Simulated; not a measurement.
The calculation's input:

```
crystal:
  lattice:
    - [0.0, 2.9165, 2.9165]
    - [2.9165, 0.0, 2.9165]
    - [2.9165, 2.9165, 0.0]
  atoms:
    - { symbol: Cd, position: [0.0, 0.0, 0.0] }
    - { symbol: S, position: [0.75, 0.75, 0.75] }
hamiltonian:
  xc: pbesol
  pseudopotentials: { kind: paw_fr }
magnetization:
  noncollinear: true
  spin_orbit: true
kpoints:
  mp_grid: { grid: [6, 6, 6] }
  band_path:
    path:
      - [[0.0, 0.0, 0.0], [0.5, 0.0, 0.5], [0.5, 0.25, 0.75], [0.375, 0.375, 0.75], [0.0, 0.0, 0.0], [0.5, 0.5, 0.5], [0.625, 0.25, 0.625], [0.5, 0.25, 0.75], [0.5, 0.5, 0.5], [0.375, 0.375, 0.75]]
      - [[0.625, 0.25, 0.625], [0.5, 0.0, 0.5]]
    npoints: 14
scf:
  occupations: { method: fermi_dirac, width: 0.05 }
  n_extra_bands: 6
output:
  forces: true
  stress: true
  eigenvalues: true
  fatbands: true
  write_density: true
  write_potential: true
  elf: true
  volumetric_format: npy
```

Run with:

```sh
dft run input.yaml --threads 2 --pin off --max-ram 5632MiB --backend cpu --events-out ev --progress --plain --runs-dir out
```

Below, planes, directions and counts refer to the conventional cell (a = 5.83 Å, b = 5.83 Å, c = 5.83 Å, α = 90.00°, β = 90.00°, γ = 90.00°).

Space group F-43m.

Level of theory: Kohn-Sham DFT of a periodic cell, PBEsol, spin-orbit coupling, built-in PAW.

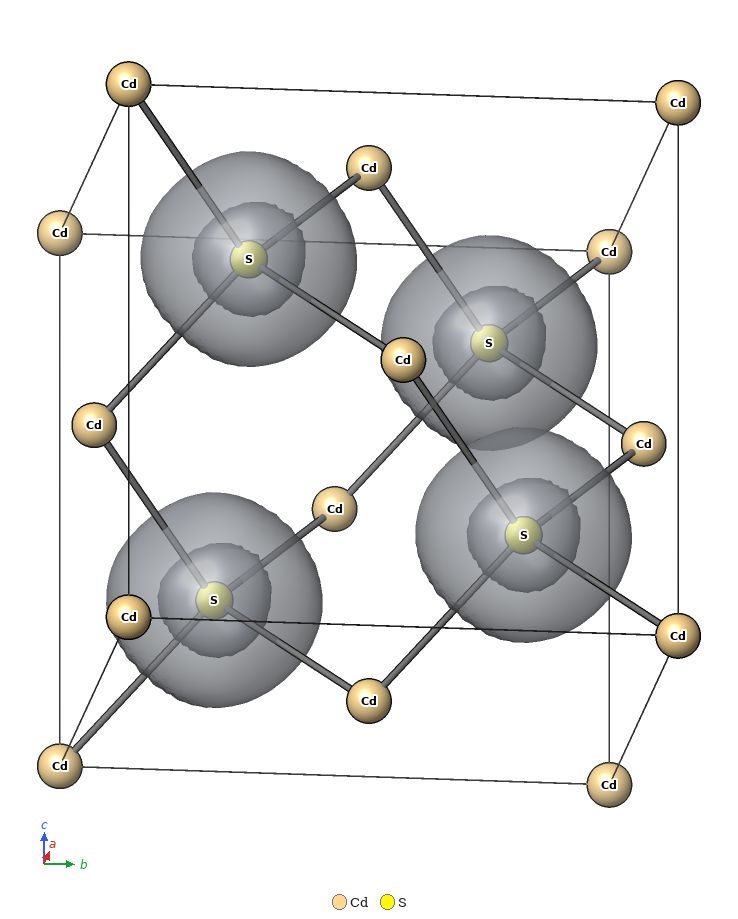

CdS. Isosurface of the electron localisation function at 0.75 (grey), seen at an oblique angle. Core shells and regions of very low density are left out. Sticks mark near contacts.

Core electrons are frozen (PAW), and the valence fields are smoothed inside the atomic spheres.

Where are the electrons localised?

At this value the surface marks out four regions wrapped around S (the valence shell of each), counted in one cell of 8 atoms. Any copies at cell faces, edges or corners count once.

Values along some short contacts:
Cd–S (2.53 Å): the ELF peaks at about 0.90 in the valence shell of S, 0.8 Å from its nucleus, and is about 0.35 at the midpoint.

Does the calculation make it a metal, or give it a gap?

It is gapped, with a Kohn–Sham gap of 0.99 eV on the k-point mesh, an upper bound to the gap of this method.

The PBEsol band structure with spin-orbit coupling behind this (2 atoms in its input) took 40 s (wall time) on 2 threads of Intel Xeon at 2.5 GHz (Skylake/Cascade Lake), with a peak memory of 0.53 GiB. The host was shared with other jobs. The program was a development build.
